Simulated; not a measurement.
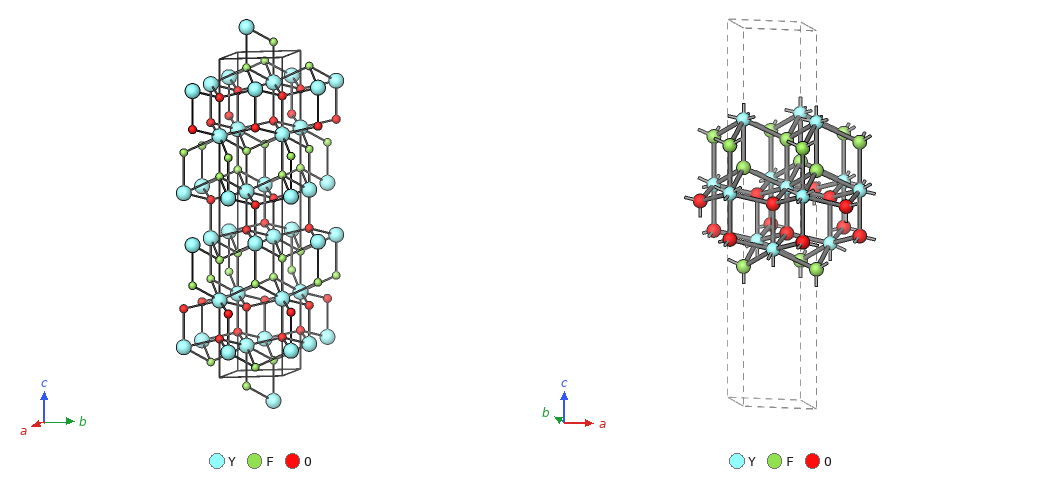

Left: the structure. Right: its underlying net. Nodes are coloured by element. Edges to nodes outside the piece are drawn as stubs.

The compound is YOF (space group R-3m, No. 166), taken as coordinates from a relaxation (final pressure about 5 GPa) with DFT, PAW plane waves, r2scan.

Bonds are taken as F–Y below 2.7 Å and O–Y below 2.5 Å; no other contact counts. Simplification: prune 0- and 1-connected atoms, fold 2-connected ones into links.

The result is a binodal (4,8)-connected, three-periodic net: F and O are 4-connected nodes; Y is an 8-connected node, in the ratio 2:1. It is the flu net, known from fluorite. It is a single net, without interpenetration.

| node | links | point symbol | coordination sequence |
| --- | --- | --- | --- |
| F and O | 4 | 4⁶ | 4 22 24 82 64 |
| Y | 8 | 4¹²·6¹²·8⁴ | 8 12 48 42 128 |

Cost: the run behind this (6 atoms in its input) took 2.6 min on 2 threads of AMD EPYC 7571. The host was shared, so the time is rough. The program was a development build.
